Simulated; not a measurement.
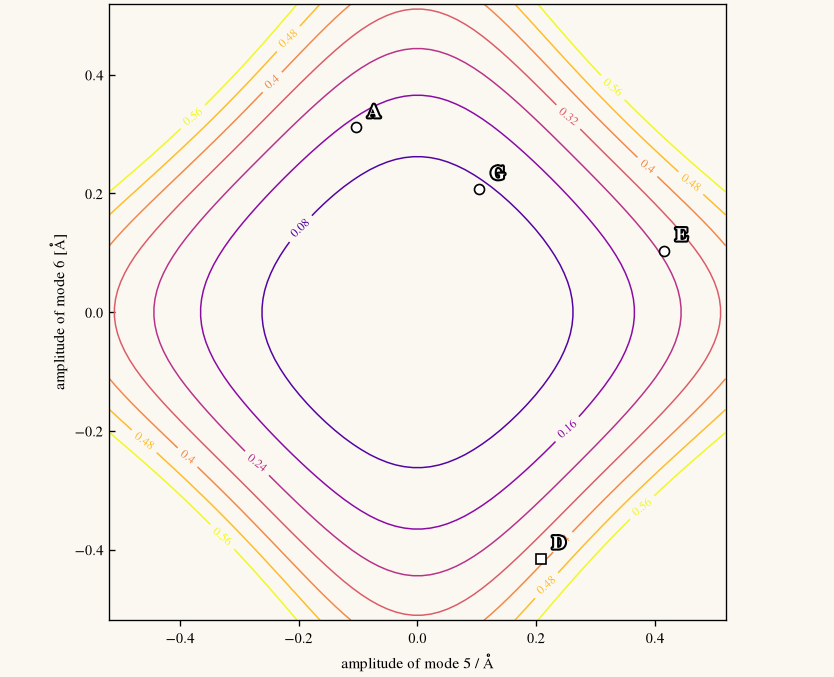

RbBr (Pm-3m, No. 221; 2 atoms in the cell). The energy is mapped over two normal modes frozen in (zone-centre modes of the 2-atom cell of this scan). Coordinates scanned: (1) amplitude of mode 5 (63 cm⁻¹), largest displacement; (2) amplitude of mode 6 (63 cm⁻¹), largest displacement. Nothing is relaxed (the cell and all other modes fixed). The scan uses an 11 × 11 grid; 21 points were computed and 100 follow by symmetry. Points are written as (first, second). All energies are given in eV per cell relative to the lowest grid point. The calculation used an electronic-structure code, DFT PBE, scalar-relativistic, plane waves, PAW. Settings: cutoff 420 eV, k-mesh 6×6×6, gaussian smearing 0.05 eV, no spin polarisation.

The picture shows contour lines labelled in eV (none above 0.56), lettered points. Between grid points the surface is interpolated.

Q: What kind of point is each of A, D, E, G: minimum, saddle, maximum or slope?

A: A: on a slope; D: on a slope; E: on a slope; G: on a slope. (In these two coordinates alone; a stationary point may lie a little off the grid point.)

Q: Rank the lettered points by energy, lowest first.

A: G (0.07 eV), A (0.14 eV), E (0.25 eV), D (0.38 eV).

Run time: the run behind this (2 atoms in its input) needed 3.3 min of wall time on one thread of Arm Neoverse N1. The command was `dft run input.yaml --threads 1 --pin off --max-ram 2048MiB --backend cpu --events-out ev --progress --plain --runs-dir out`. The host was shared, and the program was a development build.
